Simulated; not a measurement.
# Run report: CaPd3O4, geometry relaxation (part 1 of 2)

The run: geometry relaxation of CaPd3O4 (Pm-3n, 16 atoms in the cell). Method and program: DFT r2SCAN, scalar-relativistic, plane waves, PAW, no spin polarisation.

The structure derives from an entry of the Crystallography Open Database.

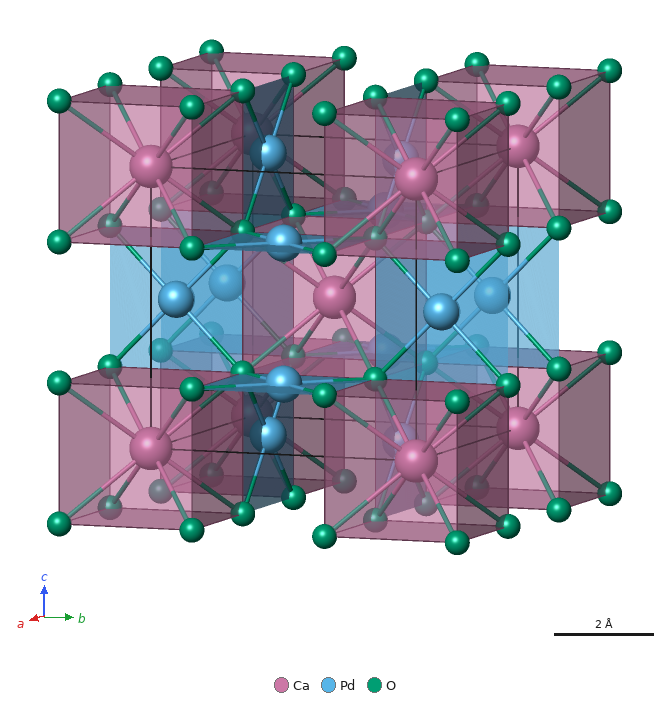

Figure 1. The starting structure (polyhedral view of the cell of the calculation, seen slightly off an axis; polyhedra are completed across the faces of the cell). An atom can appear more than once, as a periodic image.

**Results in brief**

| quantity | value |
| --- | --- |
| outcome | converged |
| space group (tolerance 0.01 Å) | Pm-3n (223) |
| electrons treated | 176 |
| free energy | −50107.2944 eV |
| Fermi energy | 13.738 eV |
| gap on the k-point mesh | none (metallic) |
| pressure | 0.00 GPa |
| final volume | 191.26 Å³ |
| largest force (length of the vector) at the end | under 0.001 eV/Å |
| final cell | a = 5.762 Å, b = 5.762 Å, c = 5.762 Å, α = 90.00°, β = 90.00°, γ = 90.00° |
| hardware | 8 threads of Arm Neoverse V1, 24 GiB of memory available, shared host |
| wall time | 41 s (CPU time 5.2 min) |
| peak memory | 1.8 GiB |

**Input file**
```yaml
crystal:
  lattice:
    - [5.747, 0.0, 0.0]
    - [0.0, 5.747, 0.0]
    - [0.0, 0.0, 5.747]
  atoms:
    - { symbol: Ca, position: [0.0, 0.0, 0.0] }
    - { symbol: Ca, position: [0.5, 0.5, 0.5] }
    - { symbol: Pd, position: [0.25, 0.0, 0.5] }
    - { symbol: Pd, position: [0.5, 0.75, 0.0] }
    - { symbol: Pd, position: [0.75, 0.0, 0.5] }
    - { symbol: Pd, position: [0.5, 0.25, 0.0] }
    - { symbol: Pd, position: [0.0, 0.5, 0.75] }
    - { symbol: Pd, position: [0.0, 0.5, 0.25] }
    - { symbol: O, position: [0.25, 0.25, 0.25] }
    - { symbol: O, position: [0.25, 0.75, 0.75] }
    - { symbol: O, position: [0.75, 0.75, 0.25] }
    - { symbol: O, position: [0.75, 0.25, 0.75] }
    - { symbol: O, position: [0.75, 0.75, 0.75] }
    - { symbol: O, position: [0.75, 0.25, 0.25] }
    - { symbol: O, position: [0.25, 0.25, 0.75] }
    - { symbol: O, position: [0.25, 0.75, 0.25] }
basis:
  ecutwfc: 500
kpoints:
  mp_grid: { grid: [6, 6, 6] }
hamiltonian:
  xc: r2scan
scf:
  occupations: { method: gaussian, width: 0.1 }
output:
  forces: true
  stress: true
  eigenvalues: true
  write_density: true
  write_potential: true
  elf: true
  volumetric_format: npy
relax:
  adjacent_minimum: "off"
  f_tol: 0.005
  max_steps: 80
  cell: { stress_tol: 0.05 }
```

Launched with:
```bash
dft run input.yaml --threads 8 --pin off --max-ram 22528MiB --backend cpu --events-out ev --progress --plain --runs-dir out
```

**What the program printed**
```
Engine: dft, aarch64-unknown-linux-gnu
Pseudopotentials: kind: paw
Pseudopotential: Ca, paw, valence charge 10, recommended cutoff 500 eV (meta_gga), Ca.paw
Pseudopotential: Pd, paw, valence charge 18, recommended cutoff 500 eV (meta_gga), Pd.paw
Pseudopotential: O, paw, valence charge 6, recommended cutoff 500 eV (meta_gga), O.paw
Functional definition: r2SCAN
  parameter k0 = 0.174
  parameter k1 = 0.065
  parameter a1 = 4.9479
  exchange = r2scan_x(k0 = k0, k1 = k1, a1 = a1)
  correlation = r2scan_c
Crystal: 16 atoms, lattice volume = 189.812 Å³
Basis set: ecut = 500 eV, 4801 PW (Γ), exchange–correlation on 180×180×180 points (64 copies of the dense FFT grid, shifted against one another)
Bands: 106, of which v1, the nominal top of the filled ones, is band 88 counted from 1 (87 counted from 0)
Symmetry: 48 space group operations
Space group: Pm-3n (ITA 223), of the structure as read, at distance tolerance 5.7e-5 Å
k-points: 20 of 216
Non-local potential: Ca, projectors of the file, l = 0: 3, l = 1: 2, l = 2: 2
Non-local potential: Pd, projectors of the file, l = 0: 2, l = 1: 2, l = 2: 2, l = 3: 1
Non-local potential: O, projectors of the file, l = 0: 2, l = 1: 2, l = 2: 1
PAW form: soft (Blöchl's): semilocal exchange-correlation on the pseudo side does not see the compensation charge
PAW frozen core: Ca, regenerated for the run's functional (the file was generated under x = pbe(κ = 0.804, μ = 0.2195149727645171), c = pbe(β = 0.06672455060314922))
PAW frozen core: Pd, regenerated for the run's functional (the file was generated under x = pbe(κ = 0.804, μ = 0.2195149727645171), c = pbe(β = 0.06672455060314922))
PAW frozen core: O, regenerated for the run's functional (the file was generated under x = pbe(κ = 0.804, μ = 0.2195149727645171), c = pbe(β = 0.06672455060314922))
PAW one-centre angular grid: Ca, 302 points (default); XC on 160 Gauss nodes
PAW one-centre angular grid: Pd, 590 points (default); XC on 160 Gauss nodes
PAW one-centre angular grid: O, 302 points (default); XC on 160 Gauss nodes
Initial density: superposition of atomic densities (neutral atoms: chi_scale 0, normalization atom), corrected by the library's trained network
Initial wavefunctions: pseudopotential atomic-orbital guess
Functional: x = r2scan, c = r2scan; τ floored in thin density (d = 2e-4 eV/Å³)
SCF iter   1: F=—  HF=-50107.033517 eV  |F-HF|=—  |Δ(HF+E_count)|=         —  Δρ=1.37e-2  dr2=2.17e-1  dr2_τ=7.53e-1  ethr=1.77e-3  ⟨swp⟩=5.7  Hψ=8005  notcnv=0  defer=73
preconditioner: auto → Kerker (q_TF=auto, 2.694 Å⁻¹)  [metal: Δε(μ)=0.060 eV  Ē_g=12.176 eV  σ=0.100 eV  W_gap=0.30  n_scr=80 (ndim 8)  ℏωp=30.0 eV  f_vac=0.000  D(μ)=2.36/eV (n_scr^D=6)]
SCF iter   2: F=—  HF=-50107.293821 eV  |F-HF|=—  |Δ(HF+E_count)|=   2.60e-1  Δρ=7.25e-3  dr2=5.15e-2  dr2_τ=6.94e-3  ethr=1.23e-4  ⟨swp⟩=2.0  Hψ=3701  notcnv=0  defer=225
SCF iter   3: F=—  HF=-50107.289712 eV  |F-HF|=—  |Δ(HF+E_count)|=   4.11e-3  Δρ=2.04e-3  dr2=8.83e-3  dr2_τ=5.77e-4  ethr=2.93e-5  ⟨swp⟩=2.4  Hψ=2932  notcnv=0  defer=225
SCF iter   4: F=—  HF=-50107.288072 eV  |F-HF|=—  |Δ(HF+E_count)|=   1.64e-3  Δρ=6.26e-4  dr2=6.21e-4  dr2_τ=7.29e-5  ethr=5.02e-6  ⟨swp⟩=2.0  Hψ=2966  notcnv=0  defer=225
SCF iter   5: F=—  HF=-50107.288144 eV  |F-HF|=—  |Δ(HF+E_count)|=   7.23e-5  Δρ=2.53e-4  dr2=1.60e-4  dr2_τ=1.74e-5  ethr=3.53e-7  ⟨swp⟩=2.4  Hψ=3052  notcnv=0  defer=225
SCF iter   6: F=—  HF=-50107.288114 eV  |F-HF|=—  |Δ(HF+E_count)|=   2.97e-5  Δρ=8.43e-5  dr2=1.71e-5  dr2_τ=7.04e-7  ethr=9.08e-8  ⟨swp⟩=2.0  Hψ=2858  notcnv=0  defer=225
SCF iter   7: F=—  HF=-50107.287952 eV  |F-HF|=—  |Δ(HF+E_count)|=   1.62e-4  Δρ=3.38e-5  dr2=4.07e-6  dr2_τ=1.48e-7  ethr=9.74e-9  ⟨swp⟩=2.0  Hψ=3079  notcnv=0  defer=225
SCF iter   8: F=—  HF=-50107.287952 eV  |F-HF|=—  |Δ(HF+E_count)|=   7.56e-7  Δρ=1.34e-5  dr2=3.96e-7  dr2_τ=1.97e-8  ethr=2.31e-9  ⟨swp⟩=2.0  Hψ=3024  notcnv=0  defer=225
SCF iter   9: F=-50107.287952 eV  HF=-50107.287952 eV  |F-HF|=9.97e-10  |Δ(HF+E_count)|=   1.44e-8  Δρ=2.30e-6  dr2=1.16e-8  dr2_τ=6.41e-10  ethr=5.68e-11  ⟨swp⟩=13.9  Hψ=14293  notcnv=0
SCF 1 converged in 9 iterations: F = -50107.287952 eV  dr2 = 1.16e-8
  greatest PAW one-centre occupation: 1.003 electrons in one spin orbital (limit 2), on the Pd atom at site 7 (counted from 0), in its partial waves of l = 0
relax step   1: F+E_penalty+E_count = -50107.28795156 eV  Δ(F+E_penalty+E_count) = +0.000e0 eV  max|allowed force component| = 2.674e-18 eV/Å  Δτ_max = 0.0000 Å  P = +1.426 GPa  Ω = 189.812 Å³  (9 SCF iters, dr2 threshold 1.00e-7 eV, accepted)
Crystal: 16 atoms, lattice volume = 191.138 Å³
Basis set: ecut = 500 eV, 4945 PW (Γ), exchange–correlation on 180×180×180 points (64 copies of the dense FFT grid, shifted against one another)
Initial density: handed on by an earlier stage of this run
Initial wavefunctions: those handed on with the density
iter 1 solved again at ethr=1.47e-6 eV; its pass at ethr=3.10e-3 eV (dr2=2.58e-3 eV) is discarded
SCF iter   1: F=—  HF=-50107.282096 eV  |F-HF|=—  |Δ(HF+E_count)|=         —  Δρ=1.14e-3  dr2=2.91e-3  dr2_τ=9.78e-3  ethr=1.47e-6  ⟨swp⟩=2.0  Hψ=8285  notcnv=0
preconditioner: auto → Kerker (q_TF=auto, 2.691 Å⁻¹)  [metal: Δε(μ)=0.049 eV  Ē_g=12.048 eV  σ=0.100 eV  W_gap=0.26  n_scr=80 (ndim 8)  ℏωp=29.9 eV  f_vac=0.000  D(μ)=2.41/eV (n_scr^D=6)]
SCF iter   2: F=—  HF=-50107.293146 eV  |F-HF|=—  |Δ(HF+E_count)|=   1.10e-2  Δρ=5.38e-4  dr2=6.25e-4  dr2_τ=5.59e-5  ethr=1.47e-6  ⟨swp⟩=2.0  Hψ=3783  notcnv=0
SCF iter   3: F=—  HF=-50107.292878 eV  |F-HF|=—  |Δ(HF+E_count)|=   2.68e-4  Δρ=2.79e-4  dr2=2.93e-4  dr2_τ=1.05e-5  ethr=3.55e-7  ⟨swp⟩=1.0  Hψ=2120  notcnv=0
SCF iter   4: F=—  HF=-50107.292801 eV  |F-HF|=—  |Δ(HF+E_count)|=   7.68e-5  Δρ=1.11e-4  dr2=5.74e-5  dr2_τ=3.24e-6  ethr=1.66e-7  ⟨swp⟩=2.4  Hψ=3123  notcnv=0
SCF iter   5: F=—  HF=-50107.292783 eV  |F-HF|=—  |Δ(HF+E_count)|=   1.87e-5  Δρ=6.08e-5  dr2=7.19e-6  dr2_τ=5.42e-7  ethr=3.26e-8  ⟨swp⟩=2.0  Hψ=3327  notcnv=0
SCF iter   6: F=-50107.292782 eV  HF=-50107.292782 eV  |F-HF|=2.15e-7  |Δ(HF+E_count)|=   1.53e-7  Δρ=1.82e-5  dr2=5.54e-7  dr2_τ=4.24e-8  ethr=9.09e-10  ⟨swp⟩=8.4  Hψ=14846  notcnv=0
SCF 2 converged in 6 iterations: F = -50107.292782 eV  dr2 = 5.54e-7
relax step   2: F+E_penalty+E_count = -50107.29278228 eV  Δ(F+E_penalty+E_count) = -4.831e-3 eV  max|allowed force component| = 1.662e-17 eV/Å  Δτ_max = 0.0000 Å  P = +0.124 GPa  Ω = 191.138 Å³  energy of the carried Pulay correction = -1.544e-3 eV  (6 SCF iters, dr2 threshold 1.60e-6 eV, accepted)
Crystal: 16 atoms, lattice volume = 191.265 Å³
iter 1 solved again at ethr=1.46e-8 eV; its pass at ethr=3.10e-3 eV (dr2=2.57e-5 eV) is discarded
SCF iter   1: F=—  HF=-50107.292585 eV  |F-HF|=—  |Δ(HF+E_count)|=         —  Δρ=1.13e-4  dr2=2.81e-5  dr2_τ=8.99e-5  ethr=1.46e-8  ⟨swp⟩=2.0  Hψ=7728  notcnv=0
preconditioner: auto → Kerker (q_TF=auto, 2.691 Å⁻¹)  [metal: Δε(μ)=0.046 eV  Ē_g=12.042 eV  σ=0.100 eV  W_gap=0.25  n_scr=80 (ndim 8)  ℏωp=29.9 eV  f_vac=0.000  D(μ)=2.41/eV (n_scr^D=6)]
SCF iter   2: F=—  HF=-50107.292686 eV  |F-HF|=—  |Δ(HF+E_count)|=   1.02e-4  Δρ=5.34e-5  dr2=6.86e-6  dr2_τ=5.32e-7  ethr=1.46e-8  ⟨swp⟩=2.0  Hψ=3759  notcnv=0
SCF iter   3: F=—  HF=-50107.292685 eV  |F-HF|=—  |Δ(HF+E_count)|=   1.15e-6  Δρ=2.73e-5  dr2=3.30e-6  dr2_τ=9.79e-8  ethr=3.90e-9  ⟨swp⟩=1.0  Hψ=2120  notcnv=0
SCF iter   4: F=—  HF=-50107.292684 eV  |F-HF|=—  |Δ(HF+E_count)|=   9.48e-7  Δρ=1.17e-5  dr2=6.81e-7  dr2_τ=3.39e-8  ethr=1.88e-9  ⟨swp⟩=2.4  Hψ=2982  notcnv=0
SCF iter   5: F=—  HF=-50107.292684 eV  |F-HF|=—  |Δ(HF+E_count)|=   2.31e-7  Δρ=5.90e-6  dr2=5.75e-8  dr2_τ=5.20e-9  ethr=3.87e-10  ⟨swp⟩=2.0  Hψ=3360  notcnv=0
SCF iter   6: F=-50107.292684 eV  HF=-50107.292684 eV  |F-HF|=1.03e-9  |Δ(HF+E_count)|=   1.62e-9  Δρ=1.48e-6  dr2=3.26e-9  dr2_τ=3.03e-10  ethr=2.19e-11  ⟨swp⟩=7.5  Hψ=11707  notcnv=0
SCF 3 converged in 6 iterations: F = -50107.292684 eV  dr2 = 3.26e-9
  greatest PAW one-centre occupation: 1.003 electrons in one spin orbital (limit 2), on the Pd atom at site 4 (counted from 0), in its partial waves of l = 0
relax step   3: F+E_penalty+E_count = -50107.29268408 eV  Δ(F+E_penalty+E_count) = +9.820e-5 eV  max|allowed force component| = 2.610e-17 eV/Å  Δτ_max = 0.0000 Å  P = +0.001 GPa  Ω = 191.265 Å³  energy of the carried Pulay correction = -1.692e-3 eV  (6 SCF iters, dr2 threshold 3.85e-8 eV, accepted)
Initial wavefunctions: pseudopotential atomic-orbital guess (no wavefunctions were taken with the density)
iter 1 solved again at ethr=8.64e-9 eV; its pass at ethr=3.10e-3 eV (dr2=1.52e-5 eV) is discarded
SCF iter   1: F=—  HF=-50107.294184 eV  |F-HF|=—  |Δ(HF+E_count)|=         —  Δρ=1.52e-4  dr2=1.01e-6  dr2_τ=1.57e-6  ethr=8.64e-9  ⟨swp⟩=4.0  Hψ=14497  notcnv=0
SCF iter   2: F=—  HF=-50107.294320 eV  |F-HF|=—  |Δ(HF+E_count)|=   1.36e-4  Δρ=7.74e-5  dr2=2.66e-7  dr2_τ=6.13e-6  ethr=5.72e-10  ⟨swp⟩=2.0  Hψ=3388  notcnv=0
SCF iter   3: F=—  HF=-50107.294364 eV  |F-HF|=—  |Δ(HF+E_count)|=   4.31e-5  Δρ=5.53e-6  dr2=1.90e-8  dr2_τ=2.33e-8  ethr=1.51e-10  ⟨swp⟩=2.0  Hψ=3400  notcnv=0
SCF iter   4: F=—  HF=-50107.294364 eV  |F-HF|=—  |Δ(HF+E_count)|=   1.37e-7  Δρ=1.24e-6  dr2=1.94e-9  dr2_τ=7.01e-10  ethr=1.08e-11  ⟨swp⟩=2.0  Hψ=3234  notcnv=0
SCF iter   5: F=—  HF=-50107.294364 eV  |F-HF|=—  |Δ(HF+E_count)|=   3.35e-9  Δρ=4.33e-7  dr2=5.88e-10  dr2_τ=1.91e-11  ethr=1.10e-12  ⟨swp⟩=2.0  Hψ=3254  notcnv=0
SCF iter   6: F=-50107.294364 eV  HF=-50107.294364 eV  |F-HF|=9.46e-11  |Δ(HF+E_count)|=  2.91e-11  Δρ=1.39e-7  dr2=9.52e-11  dr2_τ=2.59e-12  ethr=1.00e-12  ⟨swp⟩=5.0  Hψ=9560  notcnv=0
SCF 4 converged in 6 iterations: F = -50107.294364 eV  dr2 = 9.52e-11
relax step   4: F+E_penalty+E_count = -50107.29436367 eV  Δ(F+E_penalty+E_count) = -1.680e-3 eV  max|allowed force component| = 2.357e-17 eV/Å  Δτ_max = 0.0000 Å  P = +0.002 GPa  Ω = 191.265 Å³  stress off target by 2.24e-3 GPa  SCF on the basis re-selected at this cell (its energy is not comparable with the rows above)  (6 SCF iters)
```

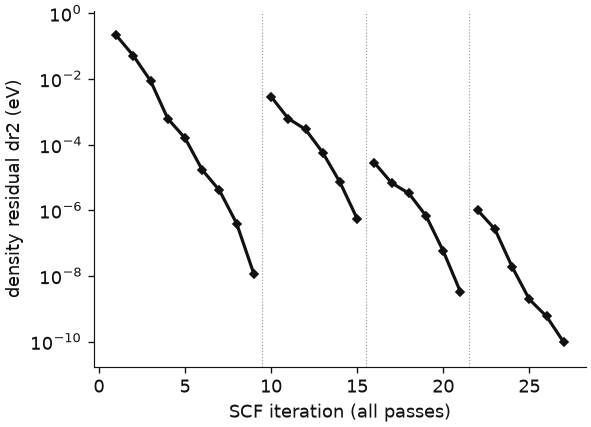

Figure 2. Convergence of the self-consistent field: density residual dr2 against the SCF iteration. The dotted lines part the SCF passes of the relaxation: geometry steps, rejected trials and re-solves on a re-selected basis. The passes take 9, 6, 6 and 6 iterations.

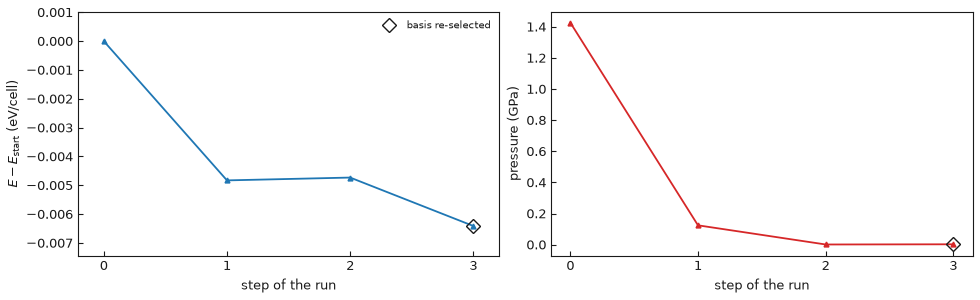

Figure 3. Progress of the relaxation, step by step (the first geometry is step 0 here and step 1 in the log). After 2 geometry steps the energy has fallen by 4.7 meV per cell of the calculation. All forces vanish by symmetry, so only the cell relaxes. Pressure: 1.43 GPa at the start and 0.00 GPa at the end. No atom moves by more than 0.005 Å relative to the cell. The volume changes by +0.8 %, with a = b = c 5.747 → 5.762 Å (+0.3 %). Among the contacts that change: Ca1–O10 2.489 → 2.495 Å, Pd3–O10 2.032 → 2.037 Å. The space group stays Pm-3n (No. 223). A last SCF at the same geometry on a re-selected plane-wave basis shifts the energy by −1.7 meV per cell of the calculation. (Atoms are counted from 1 in the order of the input.)

```
basis re-selected at this cell: Δ(F+E_penalty+E_count) = -1.680e-3 eV, ΔP = +0.001 GPa vs the last step (what re-selecting the basis moved, of the pressure what is left beyond the Pulay correction that the steps carried, after the strain that the cell walked since its last selection, with what the two solves' SCF thresholds leave and, on support functions, any second-order correction that the steps lacked; it is no measure of the basis error at this ecutwfc). This SCF's stress stands 2.24e-3 GPa from its target on what of the cell is left free (relax.cell.stress_tol is 5.00e-2 GPa) and its largest allowed force component is 2.36e-17 eV/Å (relax.f_tol is 5.00e-3 eV/Å): within both
SCF converged after 6 iterations
Free energy (F): -50107.294364 eV
Harris-Foulkes:  -50107.294364 eV  (|F-HF|=9.46e-11)
Internal energy: -50107.282307 eV  (E = F + TS)
E sigma→0 (E₀):  -50107.288335 eV
Entropy (-TS):   -0.012057 eV (-0.754 meV/atom)
Fermi energy:    13.737663 eV
--- Per-component energies (eV) ---
  E_band       = -1625.528518
  E_kinetic    = 5041.043387
  E_local      = -16443.715968  (includes V_loc(G=0)·N_el)
  E_nonlocal   = 1815.035842
  E_hartree    = 6448.309147
  E_xc         = -1819.374146
  E_vxc        = -2620.404460  (∫ρ·V_xc dr)
  E_paw        = -25633.021772  (= ΣΔE_a)
  E_vpaw       = -2491.547422  (= ΣTr[D̂ρ^β])
  E_aug_tail   = 0.007751  (compensation charges beyond the density's cutoff)
  E_vtau       = 177.434261  (kinetic-family band-sum trace: ∫τ·v_τ [+ j·A + Jᵃ·Aᵃ] dr)
  E_ewald      = -19512.157171
  E_core_change = -3.409377  (= ΣΔE_core)
  E_smearing   = -0.012057  (= −TS)
  E_closure    = 0.000000  (closes the sum)
  Σ components = -50107.294364   (vs F -50107.294364, Δ=0.00e0)
--- Forces (eV/Å), atoms counted from 1 ---
  atom   1  Ca     0.00000000    -0.00000000    -0.00000000
  atom   2  Ca     0.00000000     0.00000000     0.00000000
  atom   3  Pd     0.00000000     0.00000000     0.00000000
  atom   4  Pd    -0.00000000    -0.00000000    -0.00000000
  atom   5  Pd    -0.00000000    -0.00000000    -0.00000000
  atom   6  Pd     0.00000000     0.00000000     0.00000000
  atom   7  Pd     0.00000000     0.00000000     0.00000000
  atom   8  Pd    -0.00000000    -0.00000000     0.00000000
  atom   9  O      0.00000000     0.00000000     0.00000000
  atom  10  O      0.00000000    -0.00000000    -0.00000000
  atom  11  O     -0.00000000    -0.00000000    -0.00000000
  atom  12  O     -0.00000000     0.00000000    -0.00000000
  atom  13  O     -0.00000000    -0.00000000    -0.00000000
  atom  14  O     -0.00000000     0.00000000     0.00000000
  atom  15  O      0.00000000     0.00000000     0.00000000
  atom  16  O      0.00000000    -0.00000000     0.00000000
  max |Σ_I F_I| component: 2.46e-18 eV/Å
--- Stress (GPa, compression-positive) ---
        0.002241      -0.000000       0.000000
       -0.000000       0.002241       0.000000
        0.000000       0.000000       0.002241
  P = ⅓ Tr σ = 0.0022 GPa (0.022 kbar)
--- Band table (eV; the first three rows and the last of 20) ---
```
